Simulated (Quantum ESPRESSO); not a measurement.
# A series of single points on N

System: N (P4₂/mnm, 4 atoms in the cell).
Method: Kohn-Sham DFT of a periodic cell, PBE, SSSP 1.3 efficiency PBE, no spin polarisation (Quantum ESPRESSO 7.5).

The 7 runs differ only in the geometry, by an even scaling of the cell at fixed fractional positions. The structure derives from a Materials Project entry.

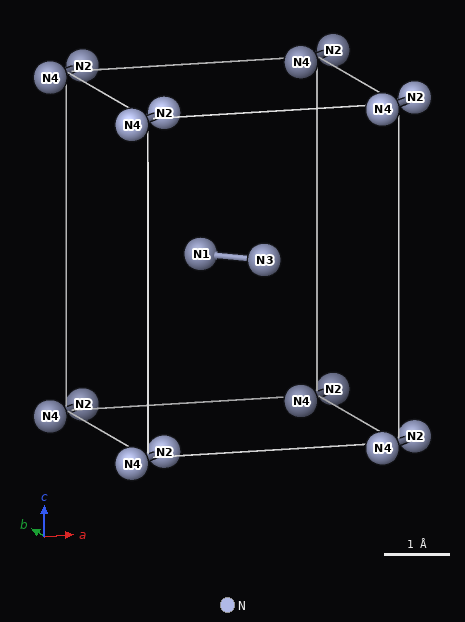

Figure 1. The structure of run 4 (ball-and-stick view of the cell of the calculation, seen slightly off an axis; atoms are numbered from 1 in the order of the input).

### Input of run 4
```
&CONTROL
  calculation = 'scf'
  prefix = 'pwscf'
  outdir = './tmp'
  pseudo_dir = './pseudo'
  tprnfor = .true.
  tstress = .true.
  disk_io = 'nowf'
/
&SYSTEM
  ibrav = 0
  nat = 4
  ntyp = 1
  ecutwfc = 60
  ecutrho = 480
  nbnd = 16
  occupations = 'smearing'
  smearing = 'fd'
  degauss = 0.00367493
/
&ELECTRONS
  conv_thr = 8d-10
  electron_maxstep = 120
  mixing_beta = 0.5
/
ATOMIC_SPECIES
N     14.0070 N.pbe-n-radius_5.UPF
CELL_PARAMETERS angstrom
   4.0840619700    0.0000000000    0.0000000000
   0.0000000000    4.0840619700    0.0000000000
   0.0000000000    0.0000000000    5.3459132500
ATOMIC_POSITIONS crystal
N      0.4042752000    0.5957248000    0.5000000000
N      0.0957248000    0.0957248000    0.0000000000
N      0.5957248000    0.4042752000    0.5000000000
N      0.9042752000    0.9042752000    0.0000000000
K_POINTS automatic
7 7 5 0 0 0
```

Command:
```bash
OMP_NUM_THREADS=1 pw.x -in pw.in > pw.out
```

Lattice vectors (Å) and fractional positions of run 4:
```
   4.084062    0.000000    0.000000
   0.000000    4.084062    0.000000
   0.000000    0.000000    5.345913
N   0.404275  0.595725  0.500000
N   0.095725  0.095725  0.000000
N   0.595725  0.404275  0.500000
N   0.904275  0.904275  0.000000
```

Run 6 differs from it as follows:
```diff
-   4.0840619700    0.0000000000    0.0000000000
-   0.0000000000    4.0840619700    0.0000000000
-   0.0000000000    0.0000000000    5.3459132500
+   4.1378057907    0.0000000000    0.0000000000
+   0.0000000000    4.1378057907    0.0000000000
+   0.0000000000    0.0000000000    5.4162622812
```

### Results, with one run withheld

```csv
run,volume per atom (Å³),"free energy per atom, from the lowest run given (meV)",pressure (GPa),gap on the mesh (eV)
1,20.954,23.51,5.32,7.04
2,21.400,10.77,3.42,7.00
3,21.846,3.10,1.70,6.96
4,22.292,0.00,0.13,6.91
5,22.738,1.07,−1.28,6.87
6,23.184,?,?,?
7,23.629,14.13,−3.73,6.78
```

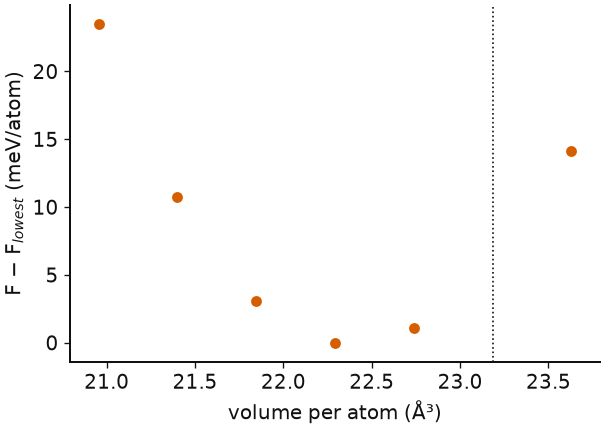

Figure 2. Free energy per atom of the runs given; the dotted line marks run 6.

Fit the runs given and predict run 6.

A cubic polynomial in V^(−2/3) (the Birch–Murnaghan form), fitted to the 6 runs given, misses them by under 0.01 meV per atom. With x = V^(−2/3) − 0.12693 Å⁻², it reads F = 0.72082 + 1548.4 x + 7.2608e+05 x² − 2.4314e+05 x³ (meV per atom). At run 6 it gives 5.90 meV per atom, and the run itself gives 5.88. The slope of the fit gives a pressure −dF/dV of −2.37 GPa there, and the run prints −2.57 GPa. The two needn't agree exactly: the fit is approximate, and the printed stress carries an error of its own. The fit has its minimum at 22.395 Å³ per atom, where V d²F/dV² gives 73.2 GPa. Cell shape and fractional positions are held, so this is the stiffness under even scaling; the relaxed bulk modulus wasn't computed and can be far lower in a crystal of layers, chains or molecules like this one. The gap on the mesh goes, without turning, from 7.04 eV in run 1 to 6.78 eV in run 7; run 6 has 6.82 eV. These are gaps of this functional on this mesh, which can miss the band edges; they aren't the measured gap.

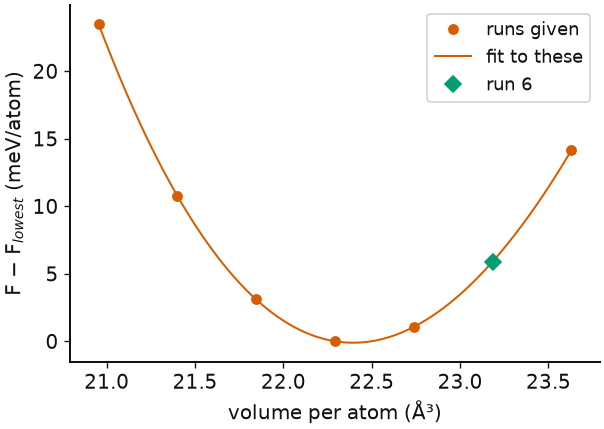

Figure 3. The fit and the withheld run.

### Some lines of the output (run 6)
```
[...]
     number of k points=    30  Fermi-Dirac smearing, width (Ry)=  0.0037
     total energy              =     -80.75805889 Ry
     total energy              =     -80.76260403 Ry
     total energy              =     -80.76810607 Ry
     total energy              =     -80.76842830 Ry
     total energy              =     -80.76844510 Ry
     total energy              =     -80.76844750 Ry
     total energy              =     -80.76844823 Ry
     total energy              =     -80.76844824 Ry
     the Fermi energy is     0.0456 ev
!    total energy              =     -80.76844825 Ry
     The total energy is F=E-TS. E is the sum of the following terms:
     Computing stress (Cartesian axis) and pressure
          total   stress  (Ry/bohr**3)                   (kbar)     P=      -25.67
```

Cost: 7 timed runs behind this (PBE single point; inputs of 4 atoms) needed 28 to 31 s of wall time each (median 29 s), on one thread of Arm Neoverse V2. The hosts were shared with other jobs, which can slow a run.
